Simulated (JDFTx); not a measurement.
# Energy of Pd along an even scaling of the cell

System: Pd (Fm-3m, 1 atom in the cell).
Method: Kohn-Sham DFT of a periodic cell, PBEsol, PseudoDojo-SR-PBEsol-0.4.1-standard, no spin polarisation (JDFTx 1.7.0 (patched build)).

The 7 runs differ only in the geometry, by an even scaling of the cell at fixed fractional positions. The structure derives from an entry of the Crystallography Open Database.

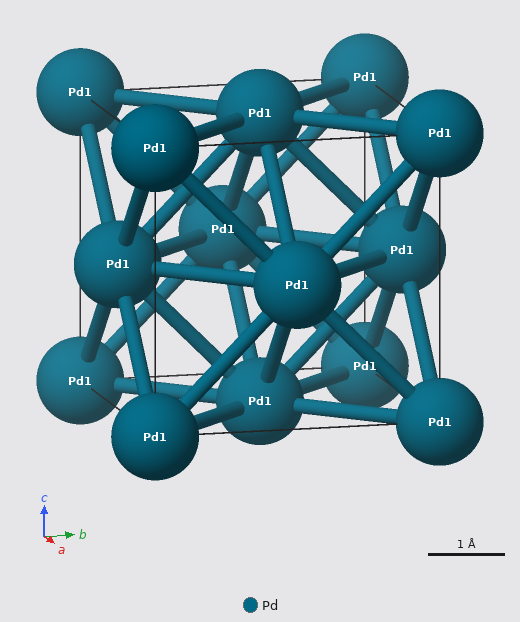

Figure 1. The structure of run 4 (ball-and-stick view of the cell 4 times as large as that of the calculation, set on its symmetry axes, seen slightly off an axis; atoms are numbered from 1 in the order of the input). An atom can appear more than once, as a periodic image.

## Input of run 4
```
lattice \
    0.0000000000     3.6783519016     3.6783519016 \
    3.6783519016     0.0000000000     3.6783519016 \
    3.6783519016     3.6783519016     0.0000000000
coords-type Lattice
ion Pd     0.0000000000     0.0000000000     0.0000000000 1

ion-species pseudo/Pd.upf
elec-cutoff 41
elec-ex-corr gga-PBEsol
kpoint-folding 12 12 12
elec-smearing Fermi 0.0018374661
elec-n-bands 15
electronic-SCF nIterations 100 energyDiffThreshold 1e-09
electronic-minimize nIterations 30 energyDiffThreshold 1e-7
forces-output-coords Cartesian

dump-name run.$VAR
dump End Ecomponents EigStats BandEigs Kpoints Forces Stress ElecDensity Dtot KEdensity
```

Command:
```bash
jdftx -c 1 -i Pd.in -o Pd.out
```

Run 2 differs from it as follows:
```diff
-    0.0000000000     3.6783519016     3.6783519016 \
-    3.6783519016     0.0000000000     3.6783519016 \
-    3.6783519016     3.6783519016     0.0000000000
+    0.0000000000     3.6286383494     3.6286383494 \
+    3.6286383494     0.0000000000     3.6286383494 \
+    3.6286383494     3.6286383494     0.0000000000
```

## Results, with one run withheld

| run | volume per atom (Å³) | free energy per atom, from the lowest run given (meV) | pressure (GPa) |
| --- | --- | --- | --- |
| 1 | 13.865 | 21.42 | 10.97 |
| 2 | 14.160 | ? | ? |
| 3 | 14.455 | 0.00 | 1.04 |
| 4 | 14.750 | 1.84 | −3.00 |
| 5 | 15.045 | 10.68 | −6.56 |
| 6 | 15.340 | 25.66 | −9.67 |
| 7 | 15.635 | 45.93 | −12.37 |

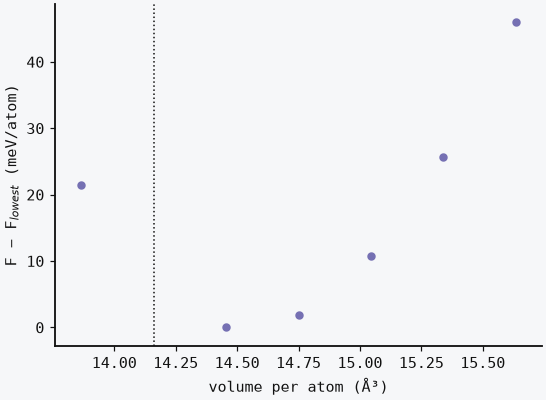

Figure 2. Free energy per atom of the runs given; the dotted line marks run 2.

What should run 2 give?

A cubic polynomial in V^(−2/3) (the Birch–Murnaghan form), fitted to the 6 runs given, misses them by at most 0.01 meV per atom. With x = V^(−2/3) − 0.16568 Å⁻², it reads F = 3.5522 − 3335 x + 7.2287e+05 x² + 3.5427e+06 x³ (meV per atom). At run 2 it gives 6.14 meV per atom, and the run itself gives 6.15. The slope of the fit gives a pressure −dF/dV of 5.71 GPa there, and the run prints 5.69 GPa. The fit has its minimum at 14.529 Å³ per atom, where V d²F/dV² gives 207 GPa: the bulk modulus at this level, since symmetry fixes the shape and the positions.

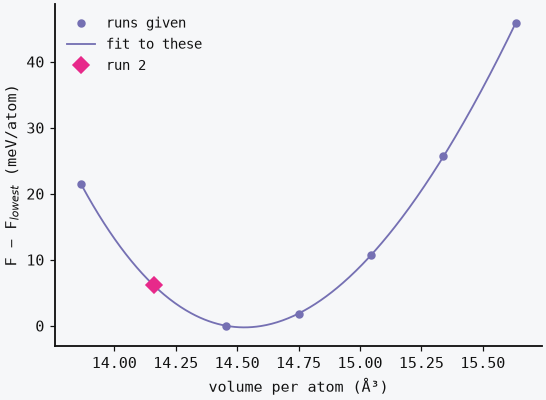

Figure 3. The fit and the withheld run.

## Some lines of the output (run 2)
```
[...]
unit cell volume = 95.5567
     Etot =     -128.3591753352653484
        F =     -128.3598524962729641
	HOMO-LUMO gap: +0.000161
	Optical gap  : +0.004301 at state 39 ( [ +0.000000 +0.416667 +0.416667 ] spin 0 )
```

Cost: 7 timed runs behind this (PBEsol equation of state) needed 20 to 23 s of wall time each (median 21 s), on one thread of Intel Xeon Platinum 8488C (Sapphire Rapids). The hosts were shared, so the times are rough.
